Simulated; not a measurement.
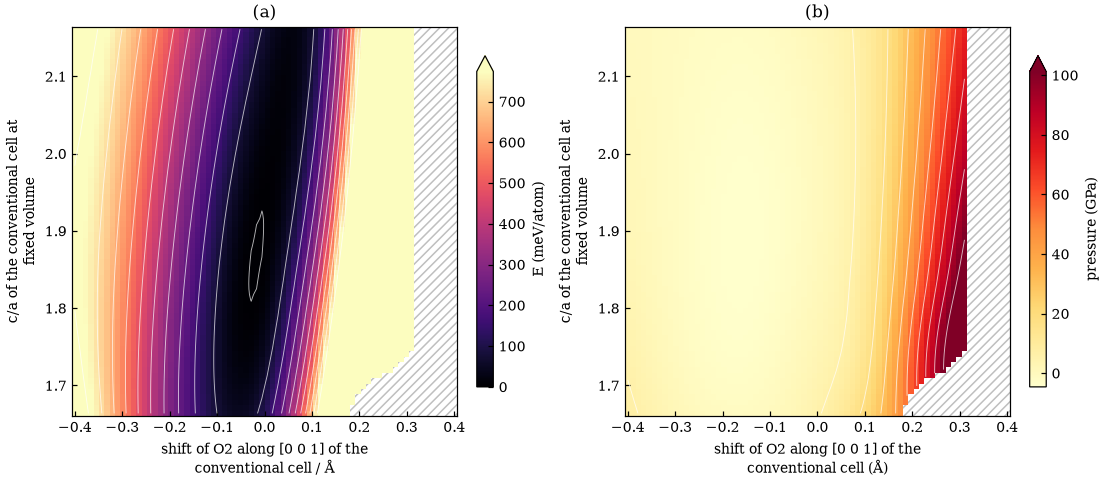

SrO₂ (I4/mmm, No. 139; 3 atoms in the cell). The energy is mapped over a free internal coordinate and the cell. Coordinates scanned: (1) shift of O2 along [0 0 1] of the conventional cell, Cartesian (0 0 1), its symmetry partners moved as symmetry demands (measured in the relaxed cell); (2) c/a of the conventional cell at fixed volume. Nothing is relaxed (all other coordinates fixed). The scan uses a 7 × 7 grid. At 8 points there is no value (left out of the scan, as a rule where atoms come close). Points are written as (first, second). All energies are given in meV/atom relative to the lowest grid point. The band gap closes in part of the range. These are results of DFT PBE, scalar-relativistic, plane waves, PAW, not measurements. Settings: cutoff 520 eV, k-mesh 10×10×10, gaussian smearing 0.05 eV, no spin polarisation.

Panel (a) is the energy and panel (b) the computed pressure on the same grid.

Drawn: a smooth colour map with a few white contour lines, one colour for all values above the top of the scale, hatched blanks where no value was computed. Between grid points the surface is interpolated.

How does the pressure vary over the map, and what is it at the lowest grid point?

Leaving out the highest fifth of the energies, it runs from −4 GPa at (−0.133 Å, 1.912) to 24 GPa at (0.133 Å, 1.747). At the lowest grid point, (0.000 Å, 1.912), it is 0 GPa.

| second ↓, first → | −0.400 | −0.267 | −0.133 | 0.000 | 0.133 | 0.267 | 0.400 |
| --- | --- | --- | --- | --- | --- | --- | --- |
| 2.161 | 0 | −2 | −2 | 2 | 15 | 57 | – |
| 2.078 | 0 | −2 | −3 | 1 | 15 | 62 | – |
| 1.995 | 1 | −3 | −4 | 0 | 16 | 68 | – |
| 1.912 | 2 | −3 | −4 | 0 | 18 | 77 | – |
| 1.830 | 3 | −2 | −4 | 1 | 20 | 87 | – |
| 1.747 | 5 | −2 | −3 | 2 | 24 | 101 | – |
| 1.664 | 7 | 0 | −1 | 5 | 30 | – | – |

The run behind this (3 atoms in its input) took 3.8 min of wall time on one thread of Arm Neoverse V1. Command: `dft run input.yaml --threads 1 --pin off --max-ram 2048MiB --backend cpu --events-out ev --progress --plain --runs-dir out`. The host was shared with other jobs. The program was a development build.
